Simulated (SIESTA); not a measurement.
**Energy of SiO$_{2}$ along an even scaling of the cell**

System: SiO$_{2}$ (Imma, 12 atoms in the cell).
Method: Kohn-Sham DFT of a periodic cell, LDA, PseudoDojo 0.4 standard, converted to PSML, no spin polarisation (SIESTA 5.4.2).

The 7 runs differ only in the geometry, by an even scaling of the cell at fixed fractional positions. The structure derives from a Materials Project entry.

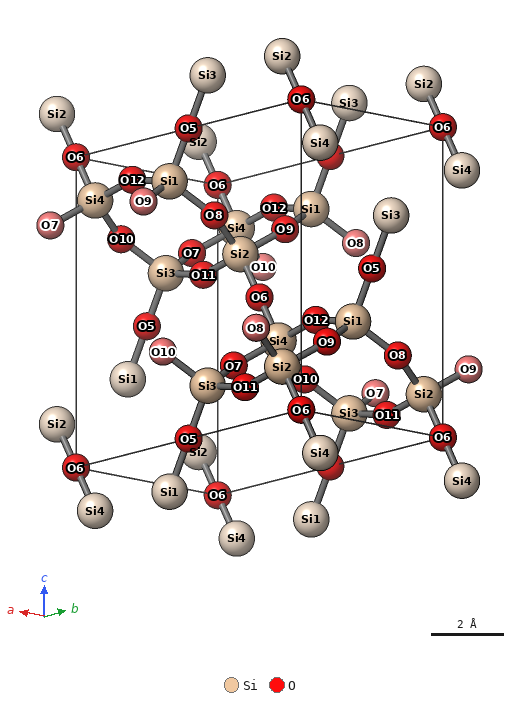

Figure 1. The structure of run 4 (ball-and-stick view of the cell 2 times as large as that of the calculation, set on its symmetry axes, seen at an oblique angle; neighbours outside the cell are drawn fainter; atoms are numbered from 1 in the order of the input). An atom can appear more than once, as a periodic image.

## Input of run 4
```
SystemName                      SiO2
SystemLabel                     SiO2
NumberOfSpecies                 2
NumberOfAtoms                   12
%block ChemicalSpeciesLabel
  1  14 Si
  2   8 O
%endblock ChemicalSpeciesLabel

LatticeConstant                 1.0 Ang
%block LatticeVectors
    -2.6233364600     4.7767535050     4.4416747250
     2.6233364600    -4.7767535050     4.4416747250
     2.6233364600     4.7767535050    -4.4416747250
%endblock LatticeVectors
AtomicCoordinatesFormat         Fractional
%block AtomicCoordinatesAndAtomicSpecies
     0.2603409800     0.8449448900     0.4153960900  1  Si
     0.0704512000     0.1550551100     0.9153960900  1  Si
     0.7396590200     0.1550551100     0.5846039100  1  Si
     0.9295488000     0.8449448900     0.0846039100  1  Si
     0.5000000000     0.0000000000     0.5000000000  2  O
     0.0000000000     0.0000000000     0.0000000000  2  O
     0.7931754100     0.0000000000     0.2931754100  2  O
     0.2068245900     0.5000000000     0.2068245900  2  O
     0.2068245900     0.0000000000     0.7068245900  2  O
     0.7931754100     0.5000000000     0.7931754100  2  O
     0.8693111300     0.1193111300     0.7500000000  2  O
     0.1306888700     0.8806888700     0.2500000000  2  O
%endblock AtomicCoordinatesAndAtomicSpecies

%block kgrid.MonkhorstPack
    4   0   0  0.0
    0   4   0  0.0
    0   0   4  0.0
%endblock kgrid.MonkhorstPack
XC.Functional                   LDA
XC.Authors                      PW92
PAO.BasisSize                   DZP
PAO.EnergyShift                 0.003 Ry
Mesh.Cutoff                     800 Ry
OccupationFunction              FD
ElectronicTemperature           0.05 eV
MaxSCFIterations                120
SCF.MustConverge                false
SCF.Mixer.Method                Pulay
SCF.Mixer.Weight                0.25
SCF.Mixer.History               8
SCF.DM.Tolerance                5.0e-05
SCF.H.Tolerance                 1.0e-03 eV
WriteForces                     true
Charge.Mulliken                 end
```

Command:
```bash
siesta SiO2.fdf > SiO2.out 2>&1
```

Lattice vectors (Å) and fractional positions of run 4:
```
  -2.623336    4.776754    4.441675
   2.623336   -4.776754    4.441675
   2.623336    4.776754   -4.441675
Si  0.260341  0.844945  0.415396
Si  0.070451  0.155055  0.915396
Si  0.739659  0.155055  0.584604
Si  0.929549  0.844945  0.084604
O   0.500000  0.000000  0.500000
O   0.000000  0.000000  0.000000
O   0.793175 -0.000000  0.293175
O   0.206825  0.500000  0.206825
O   0.206825  0.000000  0.706825
O   0.793175  0.500000  0.793175
O   0.869311  0.119311  0.750000
O   0.130689  0.880689  0.250000
```

Run 3 differs from it as follows:
```diff
-    -2.6233364600     4.7767535050     4.4416747250
-     2.6233364600    -4.7767535050     4.4416747250
-     2.6233364600     4.7767535050    -4.4416747250
+    -2.6057296445     4.7446937907     4.4118639293
+     2.6057296445    -4.7446937907     4.4118639293
+     2.6057296445     4.7446937907    -4.4118639293
```

## Results, with one run withheld

| run | volume per atom (Å³) | free energy per atom, from the lowest run given (meV) | pressure (GPa) | gap on the mesh (eV) |
| --- | --- | --- | --- | --- |
| 1 | 17.440 | 35.12 | 9.89 | 7.19 |
| 2 | 17.811 | 16.19 | 6.51 | 7.08 |
| 3 | 18.182 | ? | ? | ? |
| 4 | 18.553 | 0.00 | 0.68 | 6.63 |
| 5 | 18.924 | 1.39 | −1.83 | 6.39 |
| 6 | 19.295 | 8.33 | −4.11 | 6.14 |
| 7 | 19.666 | 20.30 | −6.18 | 5.89 |

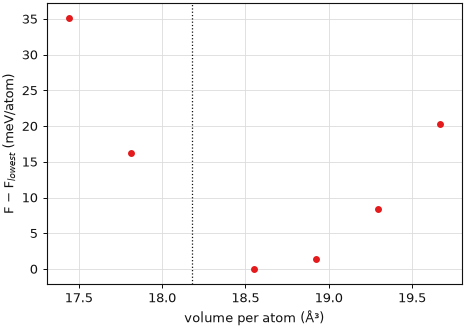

Figure 2. Free energy per atom of the runs given; the dotted line marks run 3.

What should run 3 give?

A cubic polynomial in V^(−2/3) (the Birch–Murnaghan form), fitted to the 6 runs given, misses them by under 0.01 meV per atom. With x = V^(−2/3) − 0.14251 Å⁻², it reads F = −0.12337 + 522.17 x + 8.3741e+05 x² − 1.8543e+05 x³ (meV per atom). At run 3 it gives 4.72 meV per atom, and the run itself gives 4.72. The slope of the fit gives a pressure −dF/dV of 3.45 GPa there, and the run prints 3.45 GPa. The fit has its minimum at 18.649 Å³ per atom, where V d²F/dV² gives 129 GPa. Cell shape and fractional positions are held, so this is the stiffness under even scaling; the relaxed bulk modulus wasn't computed. The gap on the mesh goes, without turning, from 7.19 eV in run 1 to 5.89 eV in run 7; run 3 has 6.87 eV. These are gaps of this functional on this mesh, which can miss the band edges; they aren't the measured gap.

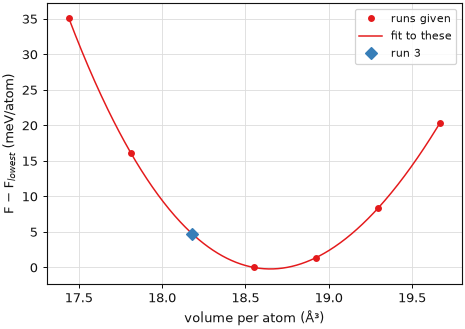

Figure 3. The fit and the withheld run.

## Some lines of the output (run 3)
```
[...]
outcell: Cell volume (Ang**3)        :    218.1824
stepf: Fermi-Dirac step function
siesta: Etot    =     -4054.661114
siesta: FreeEng =     -4054.661114
        iscf     Eharris(eV)        E_KS(eV)     FreeEng(eV)     dDmax    Ef(eV) dHmax(eV)
siesta: E_KS(eV) =            -4069.0526
siesta: E_KS - E_eggbox =     -4069.0526
siesta: Etot    =     -4069.052556
siesta: FreeEng =     -4069.052556
siesta:         Fermi =      -5.262726
siesta: Cell volume =        218.182365 Ang**3
    Orbital volume contribution        =           6.775405 eV
```

Notes: Points of doubt noted for this run: mulliken charges of long orbitals. With a small basis of atomic orbitals these values can differ much from converged plane-wave results.

Time and hardware: 7 timed runs behind this (LDA single point; inputs of 12 atoms) took 2.4 to 2.9 min of wall time each (median 2.6 min), on one thread of Intel Xeon 6975P-C (Granite Rapids). The hosts were shared with other jobs, which can slow a run.
